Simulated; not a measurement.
System: AlP, space group F-43m (No. 216).

The given structure:
```
CELL_PARAMETERS angstrom
5.50680 0.00000 0.00000
0.00000 -5.50680 0.00000
0.00000 0.00000 -5.50680
ATOMIC_POSITIONS crystal
Al 0.00000 0.00000 0.00000
Al 0.50000 0.50000 0.00000
Al 0.50000 0.00000 0.50000
Al 0.00000 0.50000 0.50000
P 0.75000 0.75000 0.75000
P 0.25000 0.25000 0.75000
P 0.25000 0.75000 0.25000
P 0.75000 0.25000 0.25000
```

Calculation: one atom of a crystal moved along a line, all else fixed, by plane-wave density functional theory with PAW datasets, free energies less that of the undisturbed cell, pressure positive in compression; scalar-relativistic. Level: PBE, no spin polarisation.

- wave cutoff: 420 eV
- k mesh: 6×6×6
- occupations: Gaussian
- smearing width: 0.05 eV
- k shift: (0, 0, 0) (mesh steps)
- start: relaxed
- moved atom: 1
- direction: (−0.7071, 0.7071, 0) (Cartesian unit vector)

The points at displacement −0.08, −0.04, 0.02, 0.06 and 0.1 follow from computed ones by symmetry.

What does the calculation give for the energy change, force along the direction (sum over moved atoms) and pressure against displacement? The displacement runs from −0.1 Å to 0.1 Å.

The energy rises on both sides of the starting structure, which is therefore the lowest of these points. The energy change is 0.0535 eV/cell at displacement −0.10 Å and 0.0535 eV/cell at 0.10 Å; the lowest computed point is at displacement 0.00 Å (0.0000 eV/cell). The force along the direction (sum over moved atoms) falls from 1.07 eV/Å at displacement −0.10 Å to −1.07 eV/Å at 0.10 Å, and changes sign near 0.00 Å. The pressure goes from 0.131 GPa at displacement −0.10 Å to 0.131 GPa at 0.10 Å, not monotonically, with a low of 0.040 GPa at 0.00 Å. The harmonic force constant k (E = k x²/2 near the start) is 10.7 eV/Å².

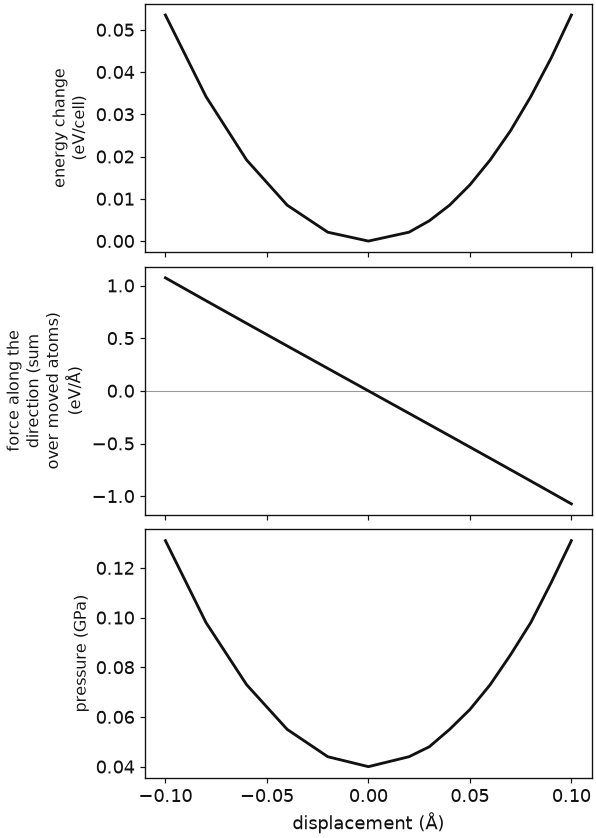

Timing: 10 of the runs behind this (PBE single point; inputs of 8 atoms) needed 6.1 to 30 s of wall time each (median 21 s), on one thread of Arm Neoverse V2. Launch command: `dft run input.yaml --threads 1 --pin off --max-ram 2560MiB --backend cpu --events-out ev --progress --plain --runs-dir out`. The hosts were shared, so the times are rough. The program was a development build.
